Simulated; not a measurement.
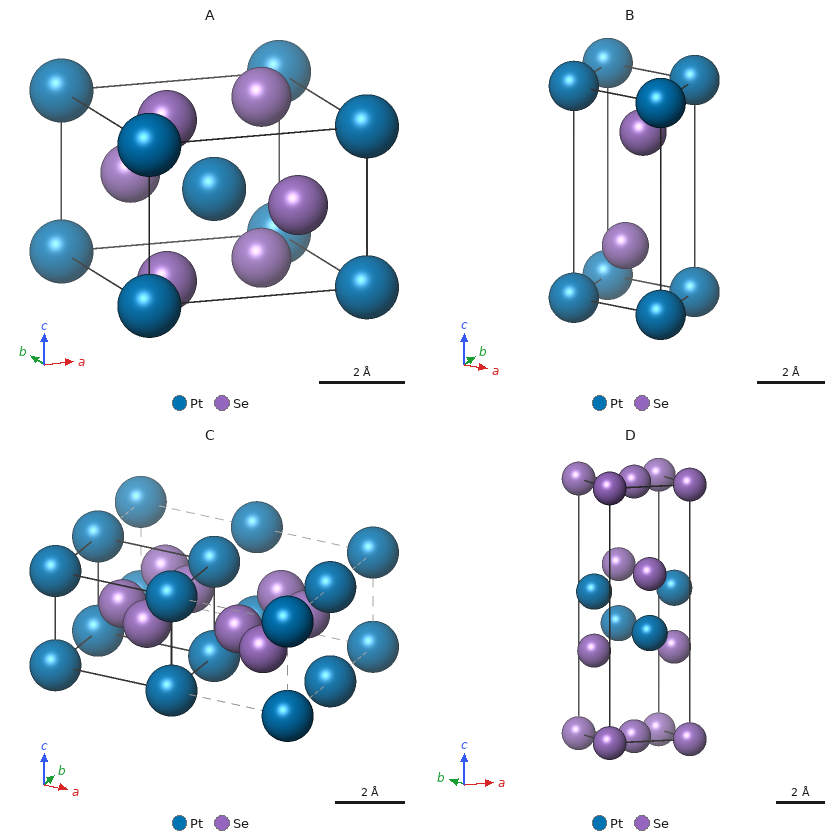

Four structures of PtSe$_{2}$, each relaxed to rest (conventional cells in solid outline, small ones repeated, each panel with its own scale). Method: DFT PBE, scalar-relativistic, plane waves, PAW, without spin polarisation.

### Give the type and space group of each panel.

A: 6 atoms a cell on a primitive orthorhombic lattice, Pnnm; B: cadmium iodide (CdI₂, 1T) type, P-3m1; C: AlB₂ type, P6/mmm; D: 6 atoms a cell on a primitive tetragonal lattice, P4/nmm.

### Rank them by energy, lowest first.

B, then A (+191 meV/atom), D (+526 meV/atom) and C (+1018 meV/atom), energies at zero smearing.

### Collect the results in a table.

| panel | structure | E − E(lowest) (meV/atom) | volume (Å³/atom) | gap (eV) |
| --- | --- | --- | --- | --- |
| B | P-3m1 | 0 | 26.4 | 1.43 |
| A | Pnnm | 191 | 21.4 | metal |
| D | P4/nmm | 526 | 23.3 | metal |
| C | P6/mmm | 1018 | 18.6 | metal |

Some of these may be structure types tried for this composition rather than known phases, and the most stable form need not be among them. Gaps are taken on the k-mesh, the band path or extra points of each run.

Wall times: PBE single point (27 atoms), 9.4 s on 4 threads; PBE cell relaxation (3 runs, 3 to 6 atoms), 1.7 to 6.2 min each on one thread. They ran on Arm Neoverse V2 or Intel Xeon Platinum 8259CL (Skylake/Cascade Lake), where recorded. Each time covers all that its run computed. Some hosts were shared, so the times are rough. The program was a development build.
